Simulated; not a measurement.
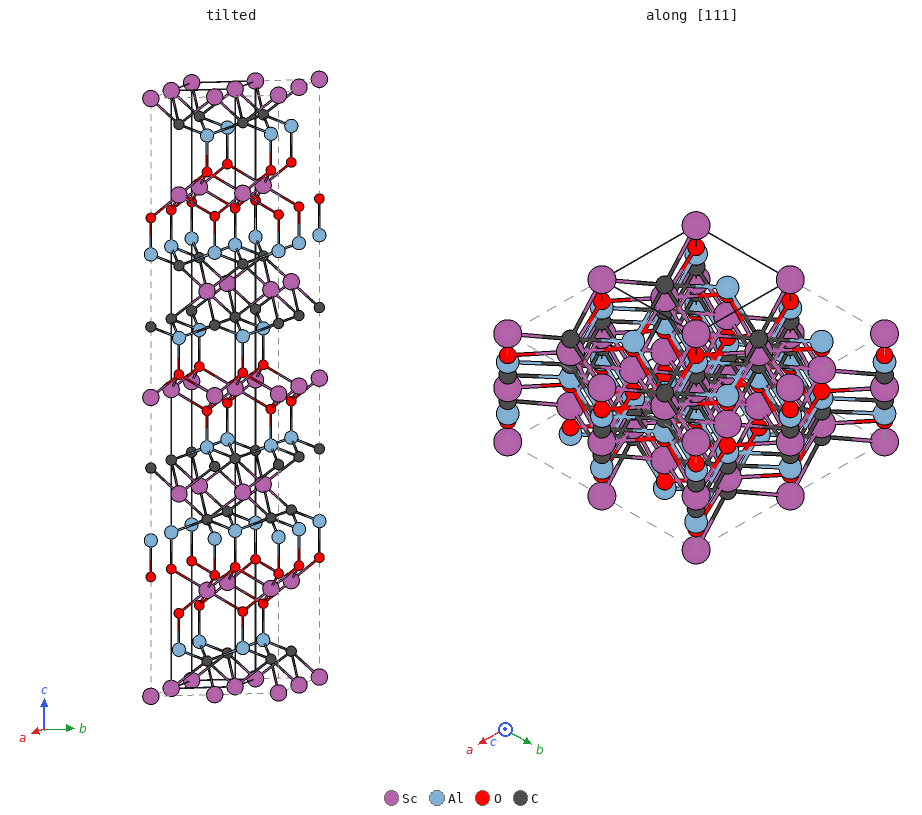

Ball-and-stick representation of a periodic structure, projected slightly off an axis and along [111]. The solid frame is a single conventional unit cell within a 2×2×1 block.

Characterise what is shown.

Chemical formula ScAlCO. The space group is R-3m (No. 166); the lattice is rhombohedral (trigonal R). Content of the cell: 6 Sc, 6 Al, 6 C, 6 O (Z = 6). Each Al has three C and one O in a distorted tetrahedral arrangement. Around each O lie three Sc and one Al in a distorted tetrahedral arrangement. Each C has three Sc and three Al in a distorted octahedral arrangement. Sc takes two kinds of site: 3a with six C in an octahedral arrangement; 3b with six O in a distorted octahedral arrangement. The bonds build a three-dimensional framework.

The model is a measured structure from the Crystallography Open Database, scaled to 99.6 % of the listed volume; its atoms and cell weren't optimised. An electronic-structure calculation with the program was run on it.

At this level of theory the cell isn't at rest (compressed, at 4 GPa), so its distances can differ from those at equilibrium, the more so the softer the solid.

The run behind this (8 atoms in its input) took 2 min on one thread (processor not recorded). Command: `dft run input.yaml --threads 1 --pin off --max-ram 2560MiB --backend cpu --events-out ev --progress --plain --runs-dir out`. The program was a development build.
